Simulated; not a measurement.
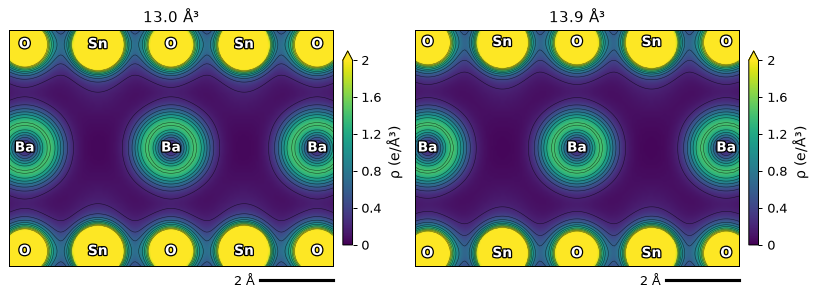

BaSnO3. The valence pseudo-density of cells scaled evenly to different volumes (given per atom above each panel), on the (011) plane of each (indices in the axes of the cell below), at one length scale and on one colour scale.

The calculation used an electronic-structure code Kohn-Sham DFT of a periodic cell, PBEsol, built-in PAW.

The largest cell:

```cif
data_structure
_symmetry_space_group_name_H-M 'P 1'
_symmetry_Int_Tables_number 1
_cell_length_a 4.1085
_cell_length_b 4.1085
_cell_length_c 4.1085
_cell_angle_alpha 90.000
_cell_angle_beta 90.000
_cell_angle_gamma 90.000
_cell_volume 69.35
loop_
_atom_site_label
_atom_site_type_symbol
_atom_site_fract_x
_atom_site_fract_y
_atom_site_fract_z
_atom_site_occupancy
Ba1 Ba 0.50000 0.50000 0.50000 1
Sn1 Sn 0.00000 0.00000 0.00000 1
O1 O 0.00000 0.00000 0.50000 1
O2 O 0.00000 0.50000 0.00000 1
O3 O 0.50000 0.00000 0.00000 1
```

| volume (Å³/atom) | Sn–O contact in the plane (Å) | ρ at its midpoint (e/Å³) | pressure (GPa) | gap on the mesh (eV) | 
| --- | --- | --- | --- | --- |
| 13.04 | 2.012 | 0.720 | 12.9 | 1.86 | 
| 13.59 | 2.040 | ? | ? | ? | 
| 13.87 | 2.054 | 0.659 | 1.5 | 1.04 | 

> What values belong in the row with question marks?

Over the known rows ln ρ falls by 2.11 per Å of Sn–O distance (the line through the two), which gives 0.679 e/Å³ at 2.040 Å; the calculation gives 0.678 e/Å³. For the pressure, a straight line in volume between the neighbouring rows gives 5.3 GPa; the calculation gives 4.9, lower because pressure rises ever faster on compression. For the gap on the mesh, a straight line in volume between the neighbouring rows gives 1.32 eV; the calculation gives 1.30.

Timing: 3 timed runs behind this (PBEsol single point; inputs of 5 atoms) took 3 to 3.1 s of wall time each, on 2 threads of Arm Neoverse N1. Launch command: `dft run input.yaml --threads 2 --pin off --max-ram 5120MiB --backend cpu --events-out ev --progress --plain --runs-dir out`. The hosts were shared, so the times are rough. The program was a development build.
